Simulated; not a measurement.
One cell, run at 7 values of the k-point mesh.
The run: BaTiO₃ (Amm2, 5 atoms in the cell), by DFT PBE, scalar-relativistic, plane waves, PAW; cutoff 420 eV, Gaussian smearing of 0.02 eV.
ΔE is the free energy less its value at the densest setting, 12×12×12.
Dashed lines or grey bands mark the tolerance: 1 meV/atom, 0.1 GPa and 0.02 eV.
On logarithmic panels, open markers lie below the reference value and filled ones above.
The atoms sit off their equilibrium sites.
Values: 1×1×1, 2×2×2, 4×4×4, 6×6×6, 8×8×8, 10×10×10 and 12×12×12.

Q: How do the results converge (to 1 meV/atom, 0.1 GPa and 0.02 eV)?

A: The free energy is within 1 meV/atom of the densest setting's value from 6×6×6 on. It is off by +3300 meV/atom at 1×1×1, +140 meV/atom at 2×2×2 and +2.7 meV/atom at 4×4×4. The pressure is within 0.1 GPa of the densest setting's value from 4×4×4 on. It is off by 46 GPa at 1×1×1 and 2.2 GPa at 2×2×2. The gap on the mesh is within 0.02 eV of the densest setting's value from 4×4×4 on. It is off by 1.8 eV at 1×1×1 and 0.32 eV at 2×2×2. The system has a gap, so the error falls steeply with the mesh.

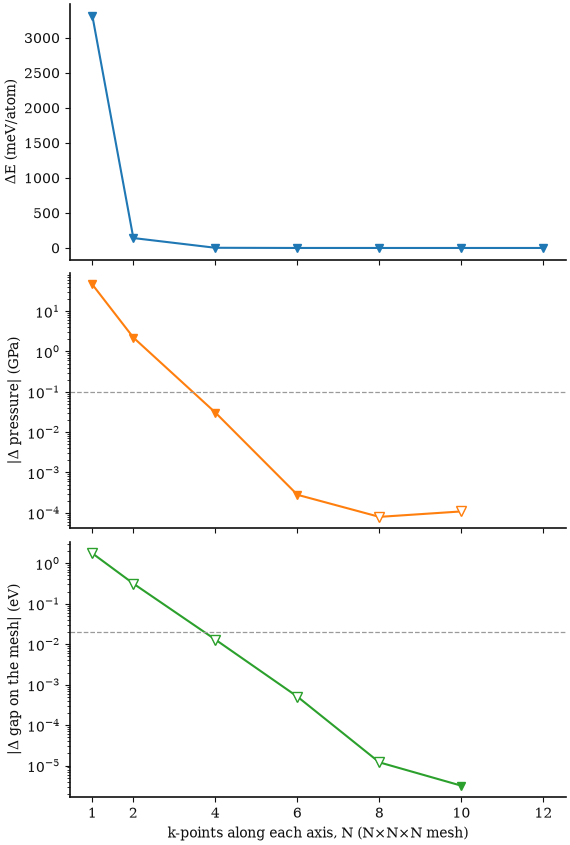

Run times: 7 timed runs behind this (PBE single point; inputs of 5 atoms) needed 1.5 to 59 s of wall time each (median 11 s), on one thread of Intel Xeon Platinum 8259CL (Skylake/Cascade Lake) or Intel Xeon Platinum 8488C (Sapphire Rapids). The hosts were shared, and the program was a development build.
